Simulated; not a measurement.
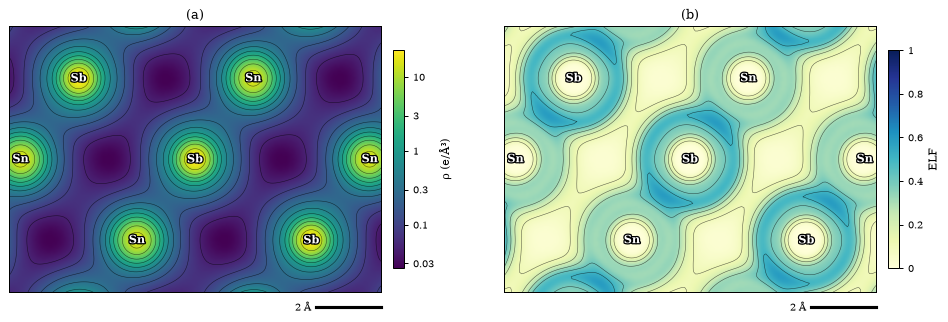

The picture shows: SnSb. (a) valence pseudo-density; (b) electron localisation function on the (110) plane of the conventional cell.

Space group R-3m.

These are results of Kohn-Sham DFT of a periodic cell, PBE, built-in PAW, not measurements.

The density is the valence pseudo-density of a PAW calculation; it isn't the true density close to the nuclei.

Input

```
crystal:
  lattice:
    - [2.1534146819, 1.2432745463, 3.5737473948]
    - [-2.1534146819, 1.2432745463, 3.5737473948]
    - [0.0, -2.4865490925, 3.5737473948]
  atoms:
    - { symbol: Sb, position: [0.5, 0.5, 0.5] }
    - { symbol: Sn, position: [0.0, 0.0, 0.0] }
hamiltonian:
  xc: pbe
  pseudopotentials: { kind: paw }
kpoints:
  mp_grid: { grid: [8, 8, 8] }
scf:
  occupations: { method: gaussian, width: 0.02 }
output:
  forces: true
  stress: true
  eigenvalues: true
  write_density: true
  write_potential: true
  elf: true
  volumetric_format: npy
```

Launched as:

```sh
dft run input.yaml --threads 2 --pin off --max-ram 5632MiB --backend cpu --events-out ev --progress --plain --runs-dir out
```

Below, planes, directions and counts refer to the conventional cell (a = 4.31 Å, b = 4.31 Å, c = 10.72 Å, α = 90.00°, β = 90.00°, γ = 120.00°).

Describe what can be read from this map.

Atoms in the plane: Sb and Sn.
Sn–Sb (3.06 Å): ρ is about 0.25 e/Å³ halfway; the ELF is about 0.55 at the midpoint.
Between the atoms the lowest density in this plane is 0.03 e/Å³.

The PBE single point behind this (2 atoms in its input) took 3.6 s of wall time on 2 threads of Intel Xeon at 2.7 GHz, with a peak memory of 0.41 GiB. The host was shared, so the time is rough. The program was a development build.
